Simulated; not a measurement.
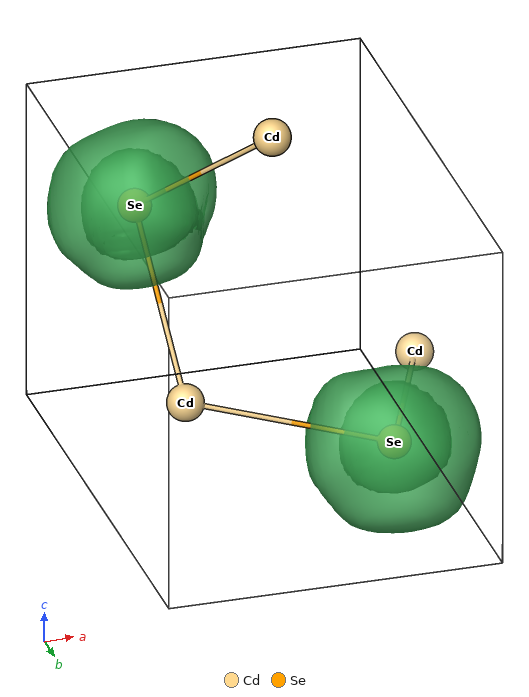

Figure. CdSe. Isosurface of the electron localisation function at 0.75 (green), seen at an oblique angle. Core shells and regions of very low density are left out. Sticks mark near contacts.

Space group P2₁; a cell that goes back to a database of computed crystals (as listed there, or changed since), not necessarily the ambient phase; not relaxed (largest force 0.9 eV/Å).

The calculation used DFT PBEsol, scalar-relativistic, plane waves, PAW.

Core electrons are frozen (PAW), and the valence fields are smoothed inside the atomic spheres.

Q: Where are the electrons localised?

A: At this value the surface marks out two regions wrapped around Se (the valence shell of each), counted in one cell of 4 atoms. Regions shared between cells count once. Profiles from the grid: Cd–Se (2.53 Å): the ELF is about 0.40 at the midpoint. Cd–Se (2.70 Å): the ELF is about 0.40 at the midpoint and 0.15 at its lowest between the atoms.

The PBEsol single point behind this (4 atoms in its input) needed 2.5 min (wall time) on one thread of Arm Neoverse N1, with a peak memory of 0.65 GiB. The host was shared, so the time is rough. The program was a development build.
